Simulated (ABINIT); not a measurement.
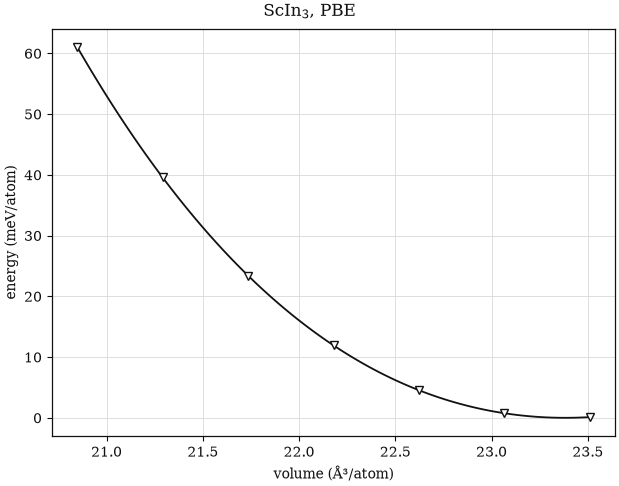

The figure shows the energy against volume for ScIn₃, space group Pm-3m (No. 221).

Structure:
```
CELL_PARAMETERS angstrom
4.46000 0.00000 0.00000
0.00000 4.46000 0.00000
0.00000 0.00000 4.46000
ATOMIC_POSITIONS crystal
In 0.50000 0.50000 0.00000
In 0.50000 0.00000 0.50000
In 0.00000 0.50000 0.50000
Sc 0.00000 0.00000 0.00000
```

Calculation (ABINIT 10.8.3): plane-wave DFT, no spin polarisation; energies at scaled volumes of the given cell, shape and fractions fixed, counted from the fit's minimum, third-order Birch-Murnaghan fit. Level: PBE.

k mesh 6×6×6; occupations Fermi–Dirac; smearing width 0.05 eV; potentials JTH PAW PBE v2.0; wave cutoff 598.7 eV; program settings ecut fine grid 1197.3 eV.

This calculation gives: equilibrium volume 23.38 Å³/atom and bulk modulus 54.5 GPa.

Now In is replaced by Ga on all its sites, which gives ScGa₃ in the same structure. The second calculation uses wave cutoff 462.5936 eV. What happens?

The equilibrium volume falls from 23.38 to 17.53 Å³/atom (−25 %) and the bulk modulus rises from 54.5 to 65.1 GPa (+19 %).

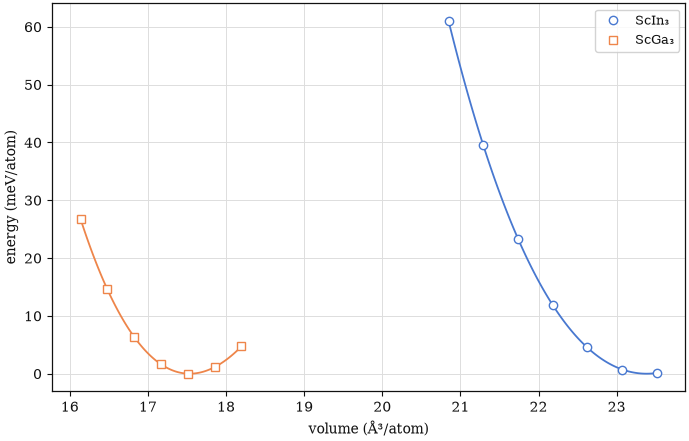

The two results together.

For both, limits of the calculation: pressures at fixed basis lie under the slope of the energies.

V0 and the bulk modulus come from third-order Birch–Murnaghan fits.

Cost: of two timed runs behind this (PBE equation of state; inputs of 4 atoms), the shorter needed 3.2 min of wall time and the longer 6.6 min, on one thread of Arm Neoverse V2. Launch command: `abinit run.abi > log 2>&1`. The hosts were shared with other jobs.
